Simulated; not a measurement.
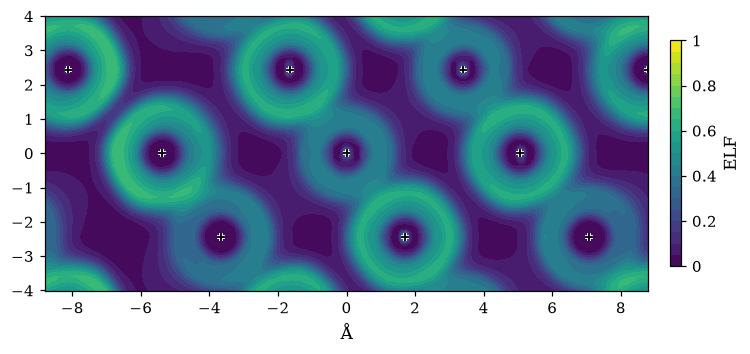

The electron localisation function on a plane through atoms (crosses mark nuclei in the plane).

The calculation used an electronic-structure code, DFT, PBE-D3(BJ), plane waves, PAW.

Candidates:
A. H6PbCNCl3, a = 5.68 Å, b = 5.63 Å, c = 5.81 Å, α = 90.00°, β = 91.28°, γ = 90.00°. Space group Pm; a cell that goes back to a database of computed crystals (as listed there, or changed since), not necessarily the ambient phase; started from the database structure prototype, which need not be the ambient phase.
B. Ge2Sb2Te5, a = 4.23 Å, b = 4.23 Å, c = 16.91 Å, α = 90.00°, β = 90.00°, γ = 120.00°. Space group P-3m1; a cell that goes back to a database of computed crystals (as listed there, or changed since), not necessarily the ambient phase; started from the database structure prototype, which need not be the ambient phase.

### Which system is this?

Candidate B: Ge2Sb2Te5 on the (110) plane of the conventional cell, which holds Ge, Sb and Te. Ge–Te (2.95 Å): the ELF peaks at about 0.65 in the valence shell of Te, 1.3 Å from its nucleus, and is about 0.55 at the midpoint. Sb–Te (2.99 Å): the ELF peaks at about 0.65 in the valence shell of Te, 1.3 Å from its nucleus, and is about 0.60 at the midpoint.

Of two timed runs behind this (PBE-D3(BJ) relaxation; inputs of 9 to 12 atoms), the shorter took 42 s of wall time and the longer 85 s, on 2 threads of AMD EPYC 7R13 (Zen 3), plus one NVIDIA H100 GPU for one of the runs. The hosts were shared, so the times are rough. The program was a development build.
